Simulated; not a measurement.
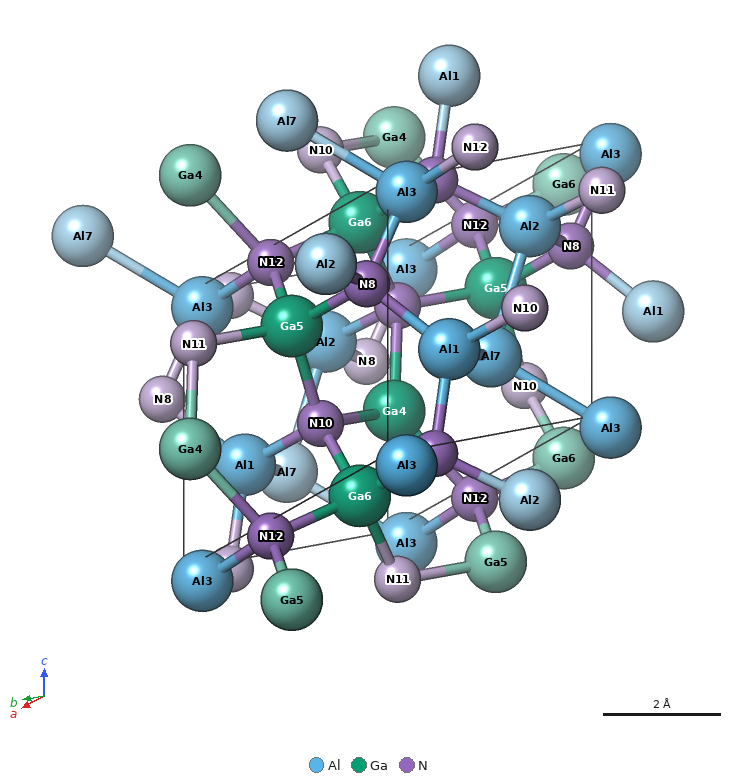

Fig. 1: The structure (ball-and-stick view of the cell of the calculation, seen at an oblique angle; neighbours outside the cell are drawn fainter; atoms are numbered from 1 in the order of the input). An atom can appear more than once, as a periodic image.

**Run report: Al4Ga3N5 (charge −1), single-point calculation (part 1 of 2)**

System: Al4Ga3N5 (defect cell, 12 atoms in the cell, total charge −1).
Method: DFT, PBE, plane waves, PAW, spin-polarised.

The structure derives from a Materials Project entry. Some settings of this run were made unusual or wrong on purpose. Figures and captions count atoms from 1; the log counts them from 0 in places.

Input
```yaml
crystal:
  lattice:
    - [0.0, 0.0, 5.1427755772]
    - [1.0e-10, 5.4944476051, 0.0]
    - [-4.7583312058, -2.7472238025, 0.0]
  atoms:
    - { symbol: Al, position: [0.9702775438, 0.7288774784, 0.3333333333], spin: 0.2 }
    - { symbol: Al, position: [0.9702775438, 0.3333333333, 0.7288774784], spin: 0.2 }
    - { symbol: Al, position: [0.9702775438, -0.0622108117, -0.0622108117], spin: 0.2 }
    - { symbol: Ga, position: [0.6349978007, 0.3333333333, 0.3333333333], spin: 0.2 }
    - { symbol: Ga, position: [0.470353977, 1.0, 0.6666666667] }
    - { symbol: Ga, position: [0.470353977, 0.6666666667, 1.0] }
    - { symbol: Al, position: [0.1606762484, 0.3333333333, 0.3333333333], spin: 0.2 }
    - { symbol: "N", position: [0.1038711505, 1.0, 0.6666666667] }
    - { symbol: "N", position: [0.1038711505, 0.6666666667, 1.0] }
    - { symbol: "N", position: [0.6180810316, 0.7112593254, 0.3333333333] }
    - { symbol: "N", position: [0.6180810316, 0.3333333333, 0.7112593254] }
    - { symbol: "N", position: [0.6180810316, -0.0445926587, -0.0445926587] }
  host:
    lattice:
      - [3.1722208039, 0.0, 0.0]
      - [-1.5861104019, 2.7472238026, 0.0]
      - [0.0, 0.0, 5.1427755772]
    atoms:
      - { symbol: Al, position: [0.0, 0.0, 0.9992953879] }
      - { symbol: Ga, position: [0.6666666667, 0.3333333333, 0.4972710442] }
      - { symbol: "N", position: [0.6666666667, 0.3333333333, 0.1116634289] }
      - { symbol: "N", position: [0.0, 0.0, 0.628170149] }
total_charge: -1
basis:
  ecutwfc: 420
  xc_grid: 2
kpoints:
  mp_grid: { grid: [2, 2, 2], shift: [0.0, 0.0, 0.0] }
hamiltonian:
  xc: pbe
scf:
  occupations: { method: gaussian, width: 0.01 }
  mixing: { algorithm: anderson, beta: 0.005, ndim: 1 }
  max_iter: 100
output:
  forces: true
  eigenvalues: true
magnetization:
  spin_polarized: true
```

Run on 4 threads of Intel Xeon @ 2.50GHz (Skylake/Cascade Lake), 189 GiB of memory available, shared host.

Run as:
```bash
dft run input.yaml --threads 4 --pin off --max-ram 10240MiB --backend cpu --events-out ev --progress --plain --runs-dir out
```

The program's output
```
Engine: dft, x86_64-unknown-linux-gnu
Pseudopotentials: kind: paw
Pseudopotential: Al, paw, valence charge 3, recommended cutoff 420 eV (normal), Al.paw
Pseudopotential: Ga, paw, valence charge 13, recommended cutoff 420 eV (normal), Ga.paw
Pseudopotential: N, paw, valence charge 5, recommended cutoff 420 eV (normal), N.paw
Functional definition: PBE
  parameter kappa = 0.804
  parameter beta = 0.06672455060314922
  exchange = pbe_x(kappa = kappa, mu = beta*pi^2/3)
  correlation = pbe_c(beta = beta)
Crystal: 12 atoms, lattice volume = 134.455 Å³
Basis set: ecut = 420 eV, 2651 PW (Γ), exchange–correlation on 72×80×80 points (8 copies of the dense FFT grid, shifted against one another)
Bands: 51, of which v1, the nominal top of the filled ones, is band 39 counted from 1 (38 counted from 0)
Symmetry: 6 space group operations
Space group: P31m (ITA 157), of the structure as read, at distance tolerance 5.1e-5 Å
Magnetic group: BNS 157.53 (UNI 1283), of the structure as read, at distance tolerance 5.1e-5 Å
k-points: 4 of 8
Non-local potential: Al, projectors of the file, l = 0: 2, l = 1: 2, l = 2: 1
Non-local potential: Ga, projectors of the file, l = 0: 2, l = 1: 2, l = 2: 3, l = 3: 1
Non-local potential: N, projectors of the file, l = 0: 2, l = 1: 2, l = 2: 1
PAW form: soft (Blöchl's): semilocal exchange-correlation on the pseudo side does not see the compensation charge
PAW one-centre angular grid: Al, 110 points (default); XC on 64 Gauss nodes
PAW one-centre angular grid: Ga, 590 points (default); XC on 64 Gauss nodes
PAW one-centre angular grid: N, 110 points (default); XC on 64 Gauss nodes
Initial density: superposition of atomic densities (chi_scale 0.1, normalization cell, long waves kept (reshape's long-wave potential 0.12 eV rms))
Starting moments: Σ|m| = 1 μB on 5 of 12 sites
Initial wavefunctions: pseudopotential atomic-orbital guess
Functional: x = pbe(κ = 0.804, μ = 0.2195149727645171), c = pbe(β = 0.06672455060314922)
SCF iter   1: F=—  HF=-15414.566251 eV  |F-HF|=—  |Δ(HF+E_count)|=         —  Δρ=4.75e-2 (↑4.75e-2 ↓4.73e-2)  dr2=1.67e1  dr2_m=9.20e-2  M=0.250 μB ∫|m|=0.265 μB  β_m=0.01  ethr=3.10e-3  ⟨swp⟩=6.2  Hψ=1576  notcnv=0  defer=8
preconditioner: auto → Resta (q_TF=auto, 2.486 Å⁻¹)  ε∞=4.8  [insulator: Δε(μ)=0.057 eV  Ē_g=14.414 eV  σ=0.010 eV  W_gap=0.67  n_scr=28 (ndim 1)  ℏωp=28.1 eV  f_vac=0.000  D(μ)=19.28/eV (n_scr^D=314)  ε∞_Penn≈4.8]
spin=Collinear: Resta preconditioning applied to the charge; magnetization (m = ρ↑ − ρ↓) channel mixes plain (no charge-response kernel on spin).
SCF iter   2: F=—  HF=-15414.498820 eV  |F-HF|=—  |Δ(HF+E_count)|=   6.74e-2  Δρ=4.72e-2 (↑4.72e-2 ↓4.69e-2)  dr2=1.65e1  dr2_m=9.11e-2  M=0.250 μB ∫|m|=0.265 μB  β_m=0.01  ethr=3.10e-3  ⟨swp⟩=1.0  Hψ=472  notcnv=0  defer=8
SCF iter   3: F=—  HF=-15414.432634 eV  |F-HF|=—  |Δ(HF+E_count)|=   6.62e-2  Δρ=4.68e-2 (↑4.68e-2 ↓4.66e-2)  dr2=1.62e1  dr2_m=9.02e-2  M=0.250 μB ∫|m|=0.265 μB  β_m=0.01  ethr=3.10e-3  ⟨swp⟩=1.0  Hψ=357  notcnv=0  defer=8
SCF iter   4: F=—  HF=-15414.367420 eV  |F-HF|=—  |Δ(HF+E_count)|=   6.52e-2  Δρ=4.65e-2 (↑4.65e-2 ↓4.63e-2)  dr2=1.60e1  dr2_m=8.93e-2  M=0.250 μB ∫|m|=0.265 μB  β_m=0.01  ethr=3.10e-3  ⟨swp⟩=1.0  Hψ=357  notcnv=0  defer=8
SCF iter   5: F=—  HF=-15414.303132 eV  |F-HF|=—  |Δ(HF+E_count)|=   6.43e-2  Δρ=4.62e-2 (↑4.62e-2 ↓4.59e-2)  dr2=1.58e1  dr2_m=8.85e-2  M=0.250 μB ∫|m|=0.265 μB  β_m=0.01  ethr=3.10e-3  ⟨swp⟩=1.0  Hψ=357  notcnv=0  defer=8
SCF iter   6: F=—  HF=-15414.239729 eV  |F-HF|=—  |Δ(HF+E_count)|=   6.34e-2  Δρ=4.58e-2 (↑4.58e-2 ↓4.56e-2)  dr2=1.56e1  dr2_m=8.76e-2  M=0.250 μB ∫|m|=0.265 μB  β_m=0.01  ethr=3.10e-3  ⟨swp⟩=1.0  Hψ=357  notcnv=0  defer=8
SCF iter   7: F=—  HF=-15414.177185 eV  |F-HF|=—  |Δ(HF+E_count)|=   6.25e-2  Δρ=4.55e-2 (↑4.55e-2 ↓4.53e-2)  dr2=1.54e1  dr2_m=8.68e-2  M=0.250 μB ∫|m|=0.265 μB  β_m=0.01  ethr=3.10e-3  ⟨swp⟩=1.0  Hψ=357  notcnv=0  defer=8
SCF iter   8: F=—  HF=-15414.115477 eV  |F-HF|=—  |Δ(HF+E_count)|=   6.17e-2  Δρ=4.52e-2 (↑4.52e-2 ↓4.50e-2)  dr2=1.52e1  dr2_m=8.59e-2  M=0.250 μB ∫|m|=0.264 μB  β_m=0.01  ethr=3.10e-3  ⟨swp⟩=1.0  Hψ=357  notcnv=0  defer=8
SCF iter   9: F=—  HF=-15414.054580 eV  |F-HF|=—  |Δ(HF+E_count)|=   6.09e-2  Δρ=4.49e-2 (↑4.49e-2 ↓4.47e-2)  dr2=1.50e1  dr2_m=8.51e-2  M=0.250 μB ∫|m|=0.264 μB  β_m=0.01  ethr=3.10e-3  ⟨swp⟩=1.0  Hψ=357  notcnv=0  defer=8
SCF iter  10: F=—  HF=-15413.994480 eV  |F-HF|=—  |Δ(HF+E_count)|=   6.01e-2  Δρ=4.46e-2 (↑4.46e-2 ↓4.44e-2)  dr2=1.48e1  dr2_m=8.42e-2  M=0.250 μB ∫|m|=0.264 μB  β_m=0.01  ethr=3.10e-3  ⟨swp⟩=1.0  Hψ=357  notcnv=0  defer=8
SCF iter  11: F=—  HF=-15413.935167 eV  |F-HF|=—  |Δ(HF+E_count)|=   5.93e-2  Δρ=4.43e-2 (↑4.43e-2 ↓4.41e-2)  dr2=1.47e1  dr2_m=8.34e-2  M=0.250 μB ∫|m|=0.264 μB  β_m=0.01  ethr=3.10e-3  ⟨swp⟩=1.0  Hψ=357  notcnv=0  defer=8
SCF iter  12: F=—  HF=-15413.876636 eV  |F-HF|=—  |Δ(HF+E_count)|=   5.85e-2  Δρ=4.39e-2 (↑4.39e-2 ↓4.37e-2)  dr2=1.45e1  dr2_m=8.25e-2  M=0.250 μB ∫|m|=0.264 μB  β_m=0.01  ethr=3.10e-3  ⟨swp⟩=1.0  Hψ=357  notcnv=0  defer=8
SCF iter  13: F=—  HF=-15413.818902 eV  |F-HF|=—  |Δ(HF+E_count)|=   5.77e-2  Δρ=4.36e-2 (↑4.36e-2 ↓4.34e-2)  dr2=1.42e1  dr2_m=8.15e-2  M=0.250 μB ∫|m|=0.264 μB  β_m=0.01  ethr=3.10e-3  ⟨swp⟩=1.0  Hψ=357  notcnv=0  defer=8
SCF iter  14: F=—  HF=-15413.761998 eV  |F-HF|=—  |Δ(HF+E_count)|=   5.69e-2  Δρ=4.33e-2 (↑4.33e-2 ↓4.31e-2)  dr2=1.40e1  dr2_m=8.06e-2  M=0.250 μB ∫|m|=0.265 μB  β_m=0.01  ethr=3.10e-3  ⟨swp⟩=1.0  Hψ=357  notcnv=0  defer=8
SCF iter  15: F=—  HF=-15413.705944 eV  |F-HF|=—  |Δ(HF+E_count)|=   5.61e-2  Δρ=4.30e-2 (↑4.30e-2 ↓4.27e-2)  dr2=1.38e1  dr2_m=7.97e-2  M=0.250 μB ∫|m|=0.266 μB  β_m=0.01  ethr=3.10e-3  ⟨swp⟩=1.0  Hψ=357  notcnv=0  defer=8
SCF iter  16: F=—  HF=-15413.650758 eV  |F-HF|=—  |Δ(HF+E_count)|=   5.52e-2  Δρ=4.27e-2 (↑4.27e-2 ↓4.23e-2)  dr2=1.35e1  dr2_m=7.89e-2  M=0.250 μB ∫|m|=0.267 μB  β_m=0.01  ethr=3.10e-3  ⟨swp⟩=1.0  Hψ=357  notcnv=0  defer=8
SCF iter  17: F=—  HF=-15413.596436 eV  |F-HF|=—  |Δ(HF+E_count)|=   5.43e-2  Δρ=4.24e-2 (↑4.24e-2 ↓4.20e-2)  dr2=1.33e1  dr2_m=7.82e-2  M=0.250 μB ∫|m|=0.269 μB  β_m=0.01  ethr=3.10e-3  ⟨swp⟩=1.0  Hψ=357  notcnv=0  defer=8
SCF iter  18: F=—  HF=-15413.542949 eV  |F-HF|=—  |Δ(HF+E_count)|=   5.35e-2  Δρ=4.22e-2 (↑4.22e-2 ↓4.17e-2)  dr2=1.31e1  dr2_m=7.76e-2  M=0.250 μB ∫|m|=0.272 μB  β_m=0.01  ethr=3.10e-3  ⟨swp⟩=1.0  Hψ=357  notcnv=0  defer=8
SCF iter  19: F=—  HF=-15413.490271 eV  |F-HF|=—  |Δ(HF+E_count)|=   5.27e-2  Δρ=4.19e-2 (↑4.19e-2 ↓4.13e-2)  dr2=1.29e1  dr2_m=7.70e-2  M=0.250 μB ∫|m|=0.275 μB  β_m=0.01  ethr=3.10e-3  ⟨swp⟩=1.0  Hψ=357  notcnv=0  defer=8
SCF iter  20: F=—  HF=-15413.438356 eV  |F-HF|=—  |Δ(HF+E_count)|=   5.19e-2  Δρ=4.16e-2 (↑4.16e-2 ↓4.10e-2)  dr2=1.27e1  dr2_m=7.64e-2  M=0.250 μB ∫|m|=0.277 μB  β_m=0.01  ethr=3.10e-3  ⟨swp⟩=1.0  Hψ=357  notcnv=0  defer=8
SCF iter  21: F=—  HF=-15413.387161 eV  |F-HF|=—  |Δ(HF+E_count)|=   5.12e-2  Δρ=4.13e-2 (↑4.13e-2 ↓4.07e-2)  dr2=1.26e1  dr2_m=7.57e-2  M=0.250 μB ∫|m|=0.278 μB  β_m=0.01  ethr=3.10e-3  ⟨swp⟩=1.0  Hψ=357  notcnv=0  defer=8
SCF iter  22: F=—  HF=-15413.336659 eV  |F-HF|=—  |Δ(HF+E_count)|=   5.05e-2  Δρ=4.10e-2 (↑4.10e-2 ↓4.05e-2)  dr2=1.24e1  dr2_m=7.50e-2  M=0.250 μB ∫|m|=0.278 μB  β_m=0.01  ethr=3.10e-3  ⟨swp⟩=1.0  Hψ=357  notcnv=0  defer=8
SCF iter  23: F=—  HF=-15413.286833 eV  |F-HF|=—  |Δ(HF+E_count)|=   4.98e-2  Δρ=4.07e-2 (↑4.07e-2 ↓4.02e-2)  dr2=1.22e1  dr2_m=7.42e-2  M=0.250 μB ∫|m|=0.278 μB  β_m=0.01  ethr=3.10e-3  ⟨swp⟩=1.0  Hψ=357  notcnv=0  defer=8
SCF iter  24: F=—  HF=-15413.237659 eV  |F-HF|=—  |Δ(HF+E_count)|=   4.92e-2  Δρ=4.05e-2 (↑4.05e-2 ↓3.99e-2)  dr2=1.21e1  dr2_m=7.35e-2  M=0.250 μB ∫|m|=0.278 μB  β_m=0.01  ethr=3.10e-3  ⟨swp⟩=1.0  Hψ=385  notcnv=0  defer=20
SCF iter  25: F=—  HF=-15413.189144 eV  |F-HF|=—  |Δ(HF+E_count)|=   4.85e-2  Δρ=4.02e-2 (↑4.02e-2 ↓3.97e-2)  dr2=1.19e1  dr2_m=7.28e-2  M=0.250 μB ∫|m|=0.278 μB  β_m=0.01  ethr=3.10e-3  ⟨swp⟩=1.0  Hψ=357  notcnv=0  defer=20
SCF iter  26: F=—  HF=-15413.141274 eV  |F-HF|=—  |Δ(HF+E_count)|=   4.79e-2  Δρ=3.99e-2 (↑3.99e-2 ↓3.94e-2)  dr2=1.18e1  dr2_m=7.21e-2  M=0.250 μB ∫|m|=0.278 μB  β_m=0.01  ethr=3.10e-3  ⟨swp⟩=1.0  Hψ=357  notcnv=0  defer=20
SCF iter  27: F=—  HF=-15413.094045 eV  |F-HF|=—  |Δ(HF+E_count)|=   4.72e-2  Δρ=3.96e-2 (↑3.96e-2 ↓3.91e-2)  dr2=1.16e1  dr2_m=7.14e-2  M=0.251 μB ∫|m|=0.279 μB  β_m=0.01  ethr=3.10e-3  ⟨swp⟩=1.0  Hψ=357  notcnv=0  defer=20
SCF iter  28: F=—  HF=-15413.047452 eV  |F-HF|=—  |Δ(HF+E_count)|=   4.66e-2  Δρ=3.94e-2 (↑3.94e-2 ↓3.89e-2)  dr2=1.15e1  dr2_m=7.06e-2  M=0.253 μB ∫|m|=0.281 μB  β_m=0.01  ethr=3.10e-3  ⟨swp⟩=1.0  Hψ=357  notcnv=0  defer=20
SCF iter  29: F=—  HF=-15413.001496 eV  |F-HF|=—  |Δ(HF+E_count)|=   4.60e-2  Δρ=3.91e-2 (↑3.91e-2 ↓3.86e-2)  dr2=1.13e1  dr2_m=6.98e-2  M=0.261 μB ∫|m|=0.287 μB  β_m=0.01  ethr=3.10e-3  ⟨swp⟩=1.0  Hψ=357  notcnv=0  defer=20
SCF iter  30: F=—  HF=-15412.956200 eV  |F-HF|=—  |Δ(HF+E_count)|=   4.53e-2  Δρ=3.89e-2 (↑3.89e-2 ↓3.82e-2)  dr2=1.12e1  dr2_m=6.86e-2  M=0.282 μB ∫|m|=0.303 μB  β_m=0.01  ethr=3.10e-3  ⟨swp⟩=1.0  Hψ=371  notcnv=0  defer=26
Mixer restart at iter 30: flushing history
spin-set hold was let go at iteration 30 (at or past its limit, not by a criterion on the site moments or on the charge that they waited for): the magnetisation degrees of freedom join the quasi-Newton model from the next iteration; the mixer history was flushed
SCF iter  31: F=—  HF=-15412.911653 eV  |F-HF|=—  |Δ(HF+E_count)|=   4.45e-2  Δρ=3.87e-2 (↑3.87e-2 ↓3.78e-2)  dr2=1.10e1  dr2_m=6.71e-2  M=0.316 μB ∫|m|=0.333 μB  β_m=0.01  ethr=3.10e-3  ⟨swp⟩=1.0  Hψ=357  notcnv=0  defer=26
SCF iter  32: F=—  HF=-15412.867853 eV  |F-HF|=—  |Δ(HF+E_count)|=   4.38e-2  Δρ=3.85e-2 (↑3.85e-2 ↓3.74e-2)  dr2=1.08e1  dr2_m=6.55e-2  M=0.361 μB ∫|m|=0.374 μB  β_m=0.01  ethr=3.10e-3  ⟨swp⟩=1.0  Hψ=371  notcnv=0  defer=32
SCF iter  33: F=—  HF=-15412.824833 eV  |F-HF|=—  |Δ(HF+E_count)|=   4.30e-2  Δρ=3.83e-2 (↑3.83e-2 ↓3.70e-2)  dr2=1.06e1  dr2_m=6.41e-2  M=0.409 μB ∫|m|=0.419 μB  β_m=0.01  ethr=3.10e-3  ⟨swp⟩=1.0  Hψ=357  notcnv=0  defer=32
SCF iter  34: F=—  HF=-15412.782583 eV  |F-HF|=—  |Δ(HF+E_count)|=   4.23e-2  Δρ=3.82e-2 (↑3.82e-2 ↓3.65e-2)  dr2=1.04e1  dr2_m=6.29e-2  M=0.451 μB ∫|m|=0.459 μB  β_m=0.01  ethr=3.10e-3  ⟨swp⟩=1.0  Hψ=357  notcnv=0  defer=32
SCF iter  35: F=—  HF=-15412.741068 eV  |F-HF|=—  |Δ(HF+E_count)|=   4.15e-2  Δρ=3.79e-2 (↑3.79e-2 ↓3.62e-2)  dr2=1.03e1  dr2_m=6.18e-2  M=0.480 μB ∫|m|=0.487 μB  β_m=0.01  ethr=3.10e-3  ⟨swp⟩=1.0  Hψ=368  notcnv=0  defer=34
SCF iter  36: F=—  HF=-15412.700238 eV  |F-HF|=—  |Δ(HF+E_count)|=   4.08e-2  Δρ=3.77e-2 (↑3.77e-2 ↓3.59e-2)  dr2=1.01e1  dr2_m=6.06e-2  M=0.494 μB ∫|m|=0.501 μB  β_m=0.01  ethr=3.10e-3  ⟨swp⟩=1.1  Hψ=410  notcnv=0  defer=46
SCF iter  37: F=—  HF=-15412.660012 eV  |F-HF|=—  |Δ(HF+E_count)|=   4.02e-2  Δρ=3.75e-2 (↑3.75e-2 ↓3.56e-2)  dr2=9.98e0  dr2_m=5.93e-2  M=0.499 μB ∫|m|=0.506 μB  β_m=0.01  ethr=3.10e-3  ⟨swp⟩=1.0  Hψ=362  notcnv=0  defer=46
SCF iter  38: F=—  HF=-15412.620352 eV  |F-HF|=—  |Δ(HF+E_count)|=   3.97e-2  Δρ=3.72e-2 (↑3.72e-2 ↓3.54e-2)  dr2=9.85e0  dr2_m=5.79e-2  M=0.500 μB ∫|m|=0.507 μB  β_m=0.01  ethr=3.10e-3  ⟨swp⟩=1.0  Hψ=362  notcnv=0  defer=46
SCF iter  39: F=—  HF=-15412.581236 eV  |F-HF|=—  |Δ(HF+E_count)|=   3.91e-2  Δρ=3.70e-2 (↑3.70e-2 ↓3.52e-2)  dr2=9.73e0  dr2_m=5.66e-2  M=0.500 μB ∫|m|=0.507 μB  β_m=0.01  ethr=3.10e-3  ⟨swp⟩=1.0  Hψ=362  notcnv=0  defer=46
SCF iter  40: F=—  HF=-15412.542652 eV  |F-HF|=—  |Δ(HF+E_count)|=   3.86e-2  Δρ=3.67e-2 (↑3.67e-2 ↓3.49e-2)  dr2=9.61e0  dr2_m=5.53e-2  M=0.500 μB ∫|m|=0.507 μB  β_m=0.01  ethr=3.10e-3  ⟨swp⟩=1.0  Hψ=362  notcnv=0  defer=46
SCF iter  41: F=—  HF=-15412.504598 eV  |F-HF|=—  |Δ(HF+E_count)|=   3.81e-2  Δρ=3.65e-2 (↑3.65e-2 ↓3.47e-2)  dr2=9.49e0  dr2_m=5.40e-2  M=0.500 μB ∫|m|=0.507 μB  β_m=0.01  ethr=3.10e-3  ⟨swp⟩=1.0  Hψ=362  notcnv=0  defer=46
SCF iter  42: F=—  HF=-15412.467066 eV  |F-HF|=—  |Δ(HF+E_count)|=   3.75e-2  Δρ=3.62e-2 (↑3.62e-2 ↓3.45e-2)  dr2=9.37e0  dr2_m=5.27e-2  M=0.500 μB ∫|m|=0.506 μB  β_m=0.01  ethr=3.10e-3  ⟨swp⟩=1.0  Hψ=362  notcnv=0  defer=46
SCF iter  43: F=—  HF=-15412.430045 eV  |F-HF|=—  |Δ(HF+E_count)|=   3.70e-2  Δρ=3.60e-2 (↑3.60e-2 ↓3.42e-2)  dr2=9.26e0  dr2_m=5.15e-2  M=0.500 μB ∫|m|=0.506 μB  β_m=0.01  ethr=3.10e-3  ⟨swp⟩=1.0  Hψ=362  notcnv=0  defer=46
```

The run behind this (12 atoms in its input) needed 25 s of wall time on 4 threads of Intel Xeon at 2.5 GHz (Skylake/Cascade Lake). The machine was shared, so the time is rough. The program was a development build.
